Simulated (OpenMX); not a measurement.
## A series of single points on Li

System: Li (Im-3m, 1 atom in the cell).
Method: Kohn-Sham DFT of a periodic cell, PBE, OpenMX 2013 PBE set, no spin polarisation (OpenMX 3.8.5).

The 7 runs differ only in the geometry, by an even scaling of the cell at fixed fractional positions. The structure derives from an entry of the Crystallography Open Database.

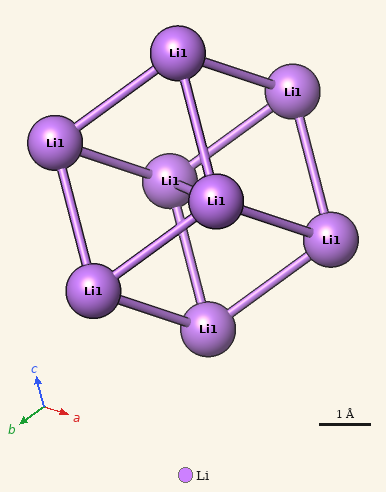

Figure 1. The structure of run 4 (ball-and-stick view of the cell of the calculation, seen at an oblique angle; atoms are numbered from 1 in the order of the input). An atom can appear more than once, as a periodic image.

## Input of run 4
```
System.CurrrentDirectory             ./
System.Name                          Li
DATA.PATH                            ./DFT_DATA13
level.of.stdout                      1
level.of.fileout                     0
Species.Number                       1
<Definition.of.Atomic.Species
  Li  Li8.0-s3p1             Li_PBE13
Definition.of.Atomic.Species>

Atoms.Number                         1
Atoms.SpeciesAndCoordinates.Unit     FRAC
<Atoms.SpeciesAndCoordinates
    1  Li    0.0000000000    0.0000000000    0.0000000000   1.500  1.500
Atoms.SpeciesAndCoordinates>

Atoms.UnitVectors.Unit               Ang
<Atoms.UnitVectors
    -1.7546500000    1.7546500000    1.7546500000
     1.7546500000   -1.7546500000    1.7546500000
     1.7546500000    1.7546500000   -1.7546500000
Atoms.UnitVectors>

scf.XcType                           GGA-PBE
scf.SpinPolarization                 off
scf.ElectronicTemperature            580.226
scf.energycutoff                     300.0
scf.maxIter                          100
scf.EigenvalueSolver                 band
scf.Kgrid                            11 11 11
scf.Mixing.Type                      rmm-diisk
scf.Init.Mixing.Weight               0.05
scf.Min.Mixing.Weight                0.001
scf.Max.Mixing.Weight                0.3
scf.Mixing.History                   25
scf.Mixing.StartPulay                8
scf.criterion                        1.0e-8
scf.stress.tensor                    on
MD.Type                              nomd
Band.dispersion                      on
Band.Nkpath                          6
<Band.kpath
   26   0.000000  0.000000  0.000000    0.500000 -0.500000  0.500000  G H
   18   0.500000 -0.500000  0.500000    0.000000  0.000000  0.500000  H N
   18   0.000000  0.000000  0.500000    0.000000  0.000000  0.000000  N G
   22   0.000000  0.000000  0.000000    0.250000  0.250000  0.250000  G P
   22   0.250000  0.250000  0.250000    0.500000 -0.500000  0.500000  P H
   13   0.250000  0.250000  0.250000    0.000000  0.000000  0.500000  P N
Band.kpath>
```

Command:
```bash
openmx Li.dat -nt 1 > Li.std
```

Lattice vectors (Å) and fractional positions of run 4:
```
  -1.754650    1.754650    1.754650
   1.754650   -1.754650    1.754650
   1.754650    1.754650   -1.754650
Li  0.000000  0.000000  0.000000
```

Run 5 has the same physical settings and fractional positions; its lattice vectors (Å) are:
```
  -1.766271    1.766271    1.766271
   1.766271   -1.766271    1.766271
   1.766271    1.766271   -1.766271
```

## Results, with one run withheld

| run | volume per atom (Å³) | free energy per atom, from the lowest run given (meV) |
| --- | --- | --- |
| 1 | 20.312 | 10.32 |
| 2 | 20.744 | 6.30 |
| 3 | 21.177 | 3.40 |
| 4 | 21.609 | 1.44 |
| 5 | 22.041 | ? |
| 6 | 22.473 | 0.00 |
| 7 | 22.905 | 0.41 |

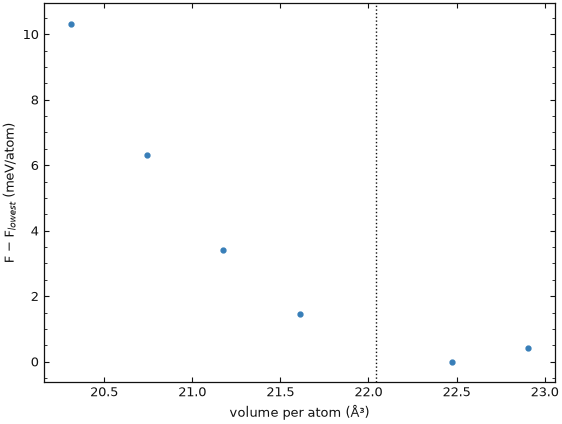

Figure 2. Free energy per atom of the runs given; the dotted line marks run 5.

What should run 5 give?

A cubic polynomial in V^(−2/3) (the Birch–Murnaghan form), fitted to the 6 runs given, misses them by at most 0.02 meV per atom. With x = V^(−2/3) − 0.12931 Å⁻², it reads F = 1.8159 + 995.19 x + 1.3815e+05 x² + 2.0019e+05 x³ (meV per atom). At run 5 it gives 0.33 meV per atom, and the run itself gives 0.33. The fit has its minimum at 22.444 Å³ per atom, where V d²F/dV² gives 13.6 GPa: the bulk modulus at this level, since symmetry fixes the shape and the positions.

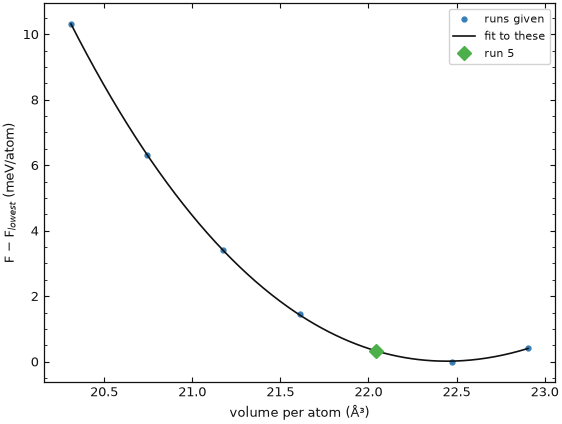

Figure 3. The fit and the withheld run.

## Some lines of the output (run 5)
```
[...]
  Cell_Volume =    148.740135427620 (Bohr^3)
        Total energy (Hartree) at MD = 1
   kloop=0
   kloop=1
   kloop=665
```

Notes: With a small basis of atomic orbitals these values can differ much from converged plane-wave results.

Wall times: PBE single point (6 runs), 9.9 to 12 s each; PBE band structure, 12 s. They ran on one thread of Arm Neoverse V1. Each time covers all that its run computed. The hosts were shared with other jobs.
